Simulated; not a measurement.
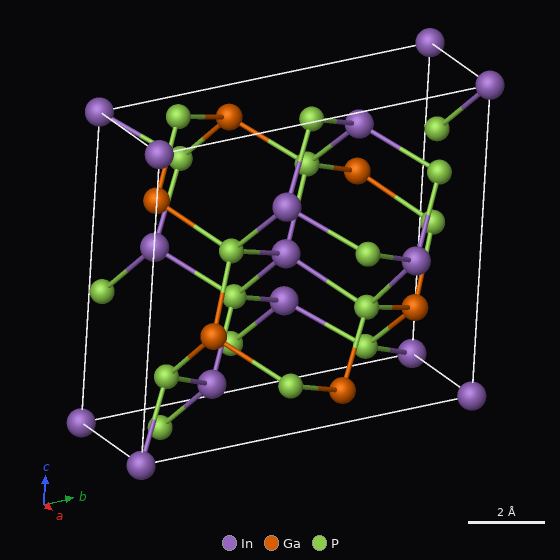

Structure drawing (ball-and-stick), viewed slightly off an axis. One supercell is framed, with atoms on its boundary repeated. The host is InGaP₂, in a cell of 28 sites, and the cell is neutral.

What imperfection does the supercell contain?

Indium on a gallium site (an antisite). It is bonded to four P in a tetrahedral arrangement at about 2.5 to 2.6 Å.

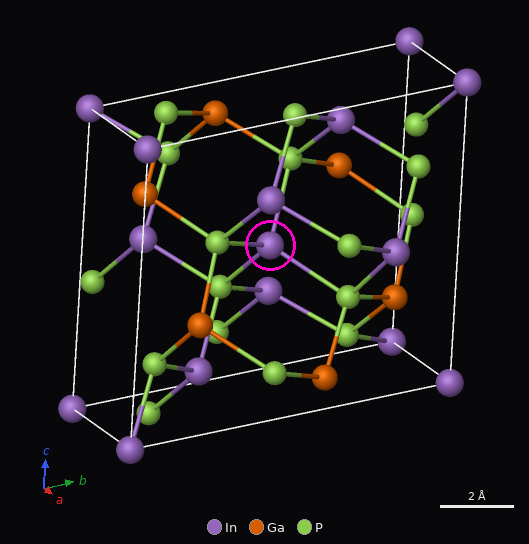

The same cell with a ring at the defect's site.

The atoms were relaxed in the host's cell with DFT PBE, scalar-relativistic, plane waves, PAW.

Run time: the PBE relaxation behind this (28 atoms in its input) took 2.5 min (wall time) on 4 threads of Arm Neoverse N1, with a peak memory of 2.1 GiB. The machine was shared with other jobs. The program was a development build.
